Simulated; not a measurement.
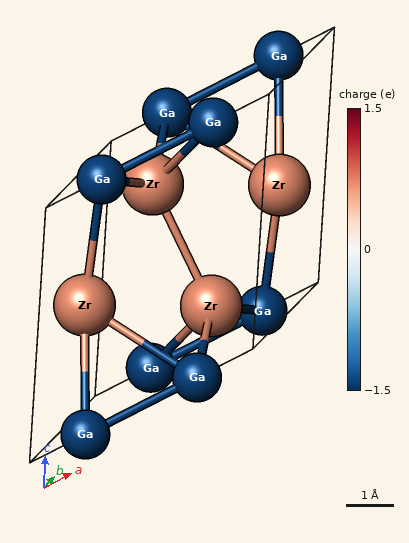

A ball-and-stick picture of a crystal structure, seen slightly off an axis. The wireframe shows the cell (the run's own, in a reduced setting). The atoms of this Zr2Ga cell are coloured by their Bader charge.

Method: DFT PBE, scalar-relativistic, plane waves, PAW; wavefunction cutoff 420 eV, k-points about 0.19 Å⁻¹ apart, Gaussian smearing of 0.1 eV, no spin polarisation.

Q: Describe the charge distribution among the elements.

A: Most positive: Zr; most negative: Ga. Charges: about Zr +0.7 e; Ga -1.4 e.

Provenance: a structure as deposited in the Crystallography Open Database. Earlier steps of the study may have refined or changed the cell and positions. It went into a calculation with the program.

A run of the PBE single point behind this (6 atoms in its input) took 92 s on one thread of Intel Xeon Platinum 8488C (Sapphire Rapids). The host was shared, so the time is rough. The program was a development build.
